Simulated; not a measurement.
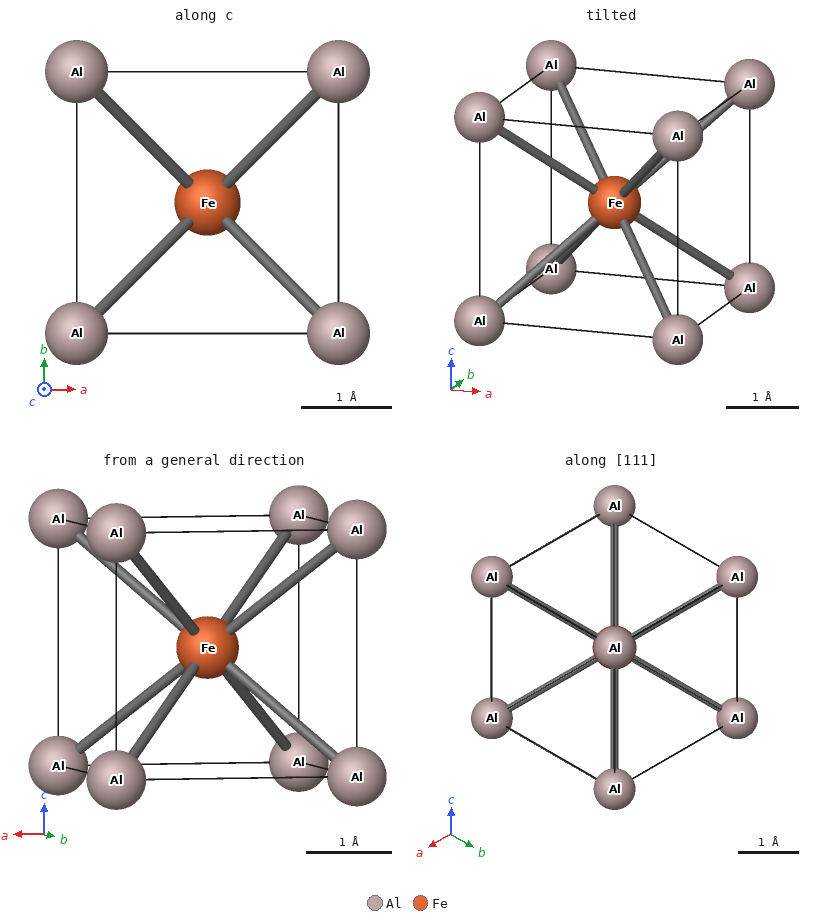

This ball-and-stick model is shown along the c axis, slightly off an axis, from a general direction and along [111]. One conventional unit cell is framed, with atoms on its boundary repeated.

Count the atoms and give the formula.

AlFe. The cell holds 1 Al, 1 Fe, counting shared atoms by their share.

What kind of lattice is this?

Primitive cubic.

Identify the space group.

Pm-3m (No. 221), with Al on 1a and Fe on 1b.

What is the name of this structure type?

Caesium chloride (CsCl, B2) type.

What is the coordination of Fe?

Each Fe has eight Al in a cubic arrangement at about 2.5 Å.

How do the bonded atoms link up through the crystal?

The bonds build a three-dimensional framework.

Starting structure: a structure based on an entry of the Crystallography Open Database. The cell was then strained or its atoms displaced on purpose. A calculation with the program used it as input.

At this level of theory the cell isn't at rest (stretched, at -15 GPa), so its distances can differ from those at equilibrium, the more so the softer the solid.

Time and hardware: the PBEsol single point behind this (2 atoms in its input) took 8.1 s (wall time) on one thread of Arm Neoverse V1, with a peak memory of 0.36 GiB. The command was `dft run input.yaml --threads 1 --pin off --max-ram 2560MiB --backend cpu --events-out ev --progress --plain --runs-dir out`. The host was shared, and the program was a development build.
